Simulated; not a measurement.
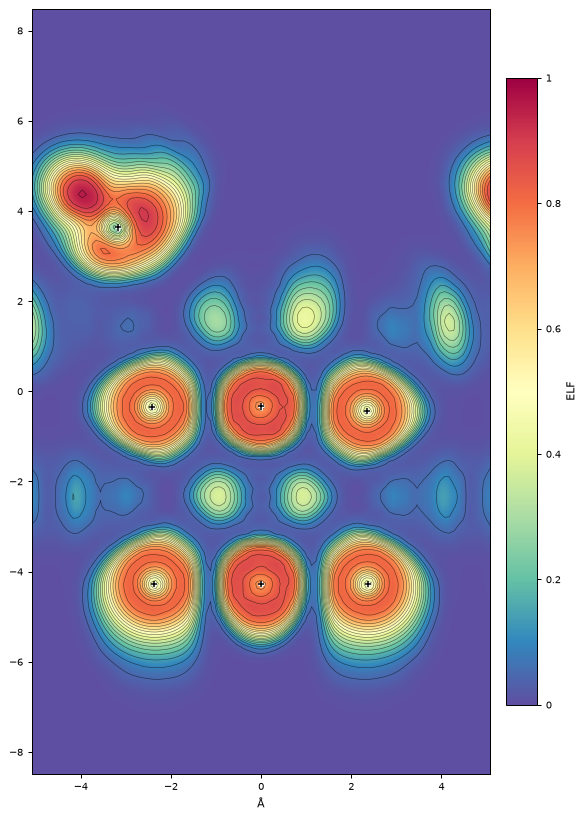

The electron localisation function on a plane through atoms (crosses mark nuclei in the plane).

Level of theory: DFT PBE+D3(BJ), scalar-relativistic, plane waves, PAW.

Candidates:
A. Ca₈H₂OF₁₆ (slab), a = 7.73 Å, b = 5.47 Å, c = 24.41 Å, α = 90.00°, β = 90.00°, γ = 90.00°. Relaxed with some atoms or directions held in place (force components of up to 1.4 eV/Å remain).
B. CaF₂ (slab), a = 7.73 Å, b = 5.47 Å, c = 21.80 Å, α = 90.00°, β = 90.00°, γ = 90.00°. Relaxed with some atoms or directions held in place (force components of up to 1.3 eV/Å remain).

**Which candidate gave the map?**

Candidate A: Ca₈H₂OF₁₆ on the (110) plane of the calculation cell, a cut from vacuum to vacuum, which holds Ca, F and O.

Run times: of two timed runs behind this (PBE+D3(BJ) relaxation), the shorter took 1.8 min of wall time and the longer 9.4 min, on 4 threads of Arm Neoverse V1 or Arm Neoverse V2. Shared hosts; development build.
